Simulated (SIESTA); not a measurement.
# SiO₂: 7 runs along one coordinate

System: SiO₂ (P3₁21, 9 atoms in the cell).
Method: Kohn-Sham DFT of a periodic cell, PBEsol, PseudoDojo 0.4 standard, converted to PSML, no spin polarisation (SIESTA 5.4.2).

The 7 runs differ only in the geometry, by an even scaling of the cell at fixed fractional positions. The structure derives from a Materials Project entry.

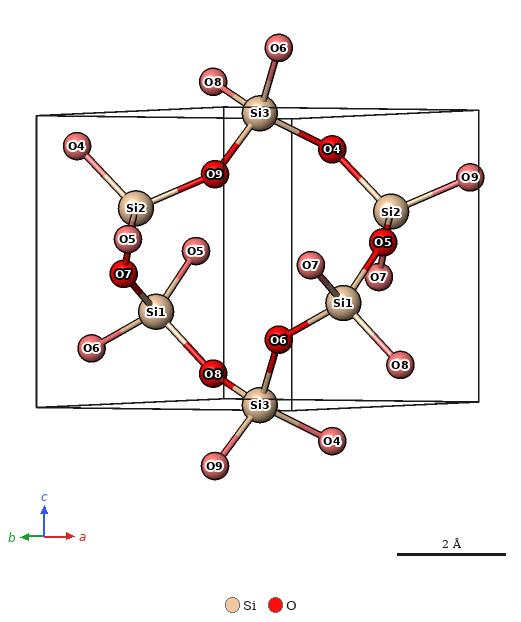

Figure 1. The structure of run 4 (ball-and-stick view of the cell of the calculation, seen at an oblique angle; neighbours outside the cell are drawn fainter; atoms are numbered from 1 in the order of the input). An atom can appear more than once, as a periodic image.

### Input of run 4
```
SystemName                      SiO2
SystemLabel                     SiO2
NumberOfSpecies                 2
NumberOfAtoms                   9
%block ChemicalSpeciesLabel
  1  14 Si
  2   8 O
%endblock ChemicalSpeciesLabel

LatticeConstant                 1.0 Ang
%block LatticeVectors
     4.9149661767     0.0000000000     0.0000000000
    -2.4574830884     4.2564855678     0.0000000000
     0.0000000000     0.0000000000     5.4313011400
%endblock LatticeVectors
AtomicCoordinatesFormat         Fractional
%block AtomicCoordinatesAndAtomicSpecies
     0.4689114100     0.0000000000     0.3333333333  1  Si
     0.0000000000     0.4689114100     0.6666666667  1  Si
     0.5310885900     0.5310885900     0.0000000000  1  Si
     0.8558288200     0.5866057100     0.8817756867  2  O
     0.7307768900     0.1441711800     0.5484423533  2  O
     0.4133942900     0.2692231100     0.2151090200  2  O
     0.1441711800     0.7307768900     0.4515576467  2  O
     0.5866057100     0.8558288200     0.1182243133  2  O
     0.2692231100     0.4133942900     0.7848909800  2  O
%endblock AtomicCoordinatesAndAtomicSpecies

%block kgrid.MonkhorstPack
    4   0   0  0.0
    0   4   0  0.0
    0   0   4  0.0
%endblock kgrid.MonkhorstPack
XC.Functional                   GGA
XC.Authors                      PBEsol
PAO.BasisSize                   DZP
PAO.EnergyShift                 0.003 Ry
Mesh.Cutoff                     800 Ry
OccupationFunction              FD
ElectronicTemperature           0.05 eV
MaxSCFIterations                120
SCF.MustConverge                false
SCF.Mixer.Method                Pulay
SCF.Mixer.Weight                0.25
SCF.Mixer.History               8
SCF.DM.Tolerance                5.0e-05
SCF.H.Tolerance                 1.0e-03 eV
WriteForces                     true
Charge.Mulliken                 end
```

Command:
```bash
siesta < SiO2.fdf > SiO2.out 2>&1
```

Run 5 differs from it as follows:
```diff
-     4.9149661767     0.0000000000     0.0000000000
-    -2.4574830884     4.2564855678     0.0000000000
-     0.0000000000     0.0000000000     5.4313011400
+     4.9475165702     0.0000000000     0.0000000000
+    -2.4737582851     4.2846750355     0.0000000000
+     0.0000000000     0.0000000000     5.4672710700
```

### Results, with one run withheld

```csv
run,volume per atom (Å³),"free energy per atom, from the lowest run given (meV)",pressure (GPa),gap on the mesh (eV)
1,11.868,54.46,18.06,6.43
2,12.120,30.01,13.07,6.27
3,12.373,13.03,8.57,6.12
4,12.625,2.78,4.50,5.96
5,12.878,?,?,?
6,13.130,0.00,−2.51,5.62
7,13.383,6.43,−5.57,5.45
```

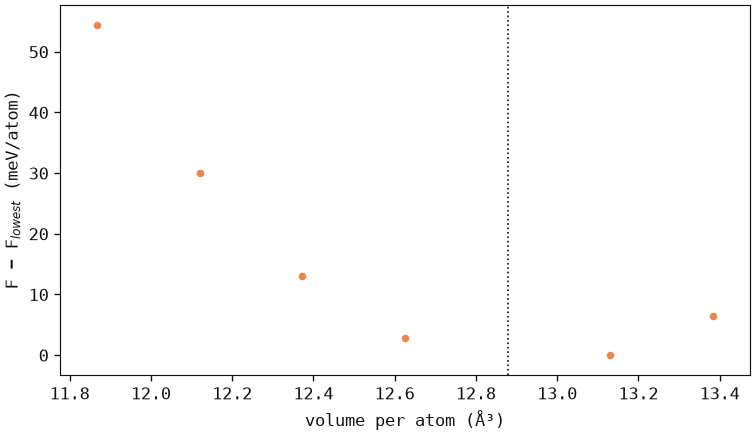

Figure 2. Free energy per atom of the runs given; the dotted line marks run 5.

Fit the runs given and predict run 5.

A cubic polynomial in V^(−2/3) (the Birch–Murnaghan form), fitted to the 6 runs given, misses them by at most 0.03 meV per atom. With x = V^(−2/3) − 0.18503 Å⁻², it reads F = 4.6639 + 3463.6 x + 4.8517e+05 x² + 93679 x³ (meV per atom). At run 5 it gives −1.37 meV per atom, and the run itself gives −1.37. The slope of the fit gives a pressure −dF/dV of 0.81 GPa there, and the run prints 0.84 GPa. The fit has its minimum at 12.937 Å³ per atom, where V d²F/dV² gives 175 GPa. Cell shape and fractional positions are held, so this is the stiffness under even scaling; the relaxed bulk modulus wasn't computed. The gap on the mesh goes, without turning, from 6.43 eV in run 1 to 5.45 eV in run 7; run 5 has 5.79 eV. These are gaps of this functional on this mesh, which can miss the band edges; they aren't the measured gap.

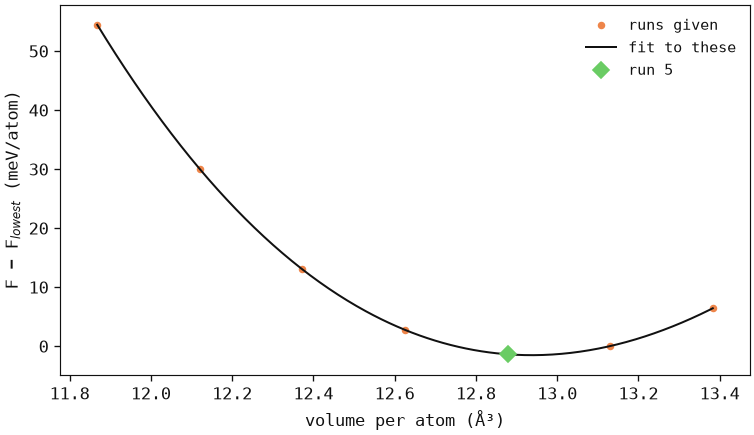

Figure 3. The fit and the withheld run.

### Some lines of the output (run 5)
```
[...]
outcell: Cell volume (Ang**3)        :    115.8979
stepf: Fermi-Dirac step function
siesta: Etot    =     -3036.269536
siesta: FreeEng =     -3036.269536
        iscf     Eharris(eV)        E_KS(eV)     FreeEng(eV)     dDmax    Ef(eV) dHmax(eV)
siesta: E_KS(eV) =            -3045.6464
siesta: E_KS - E_eggbox =     -3045.6464
siesta: Etot    =     -3045.646393
siesta: FreeEng =     -3045.646393
siesta:         Fermi =      -5.580867
siesta: Cell volume =        115.897950 Ang**3
    Orbital volume contribution        =           5.080485 eV
```

Notes: Points of doubt noted for this run: mulliken charges of long orbitals. With a small basis of atomic orbitals these values can differ much from converged plane-wave results.

Timing: 7 timed runs behind this (PBEsol single point; inputs of 9 atoms) took 77 to 94 s of wall time each (median 87 s), on one thread of Arm Neoverse V2. The hosts were shared with other jobs.
